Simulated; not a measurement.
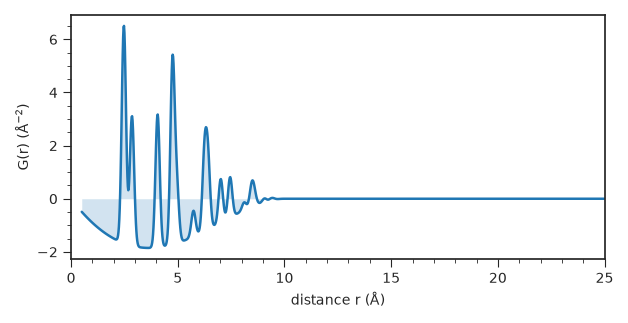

The curve is a calculated X-ray PDF: distances of the static structure, each pair weighted by the product of the atomic numbers (X-ray weights at Q = 0), broadened by Gaussians with σ = 0.10 Å, for spherical particles of Fe with the bulk structure: the bulk G(r) is multiplied by the envelope of a sphere of diameter D, 1 − 3r/2D + r³/2D³, with no surface relaxation. The number density is 0.0847 atoms per Å³. It is based on the input geometry of an electronic-structure calculation (not necessarily at equilibrium).

How large are the particles?

Answer. About 10 Å (1.0 nm): the signal vanishes at r = D, fading from view somewhat earlier.

Roughly how many atoms does one particle hold?

Answer. About 44 (number density 0.0847 Å⁻³ times πD³/6).

The calculation behind this needed 5.3 s (wall time) on 2 threads (processor not recorded). The program was a development build.
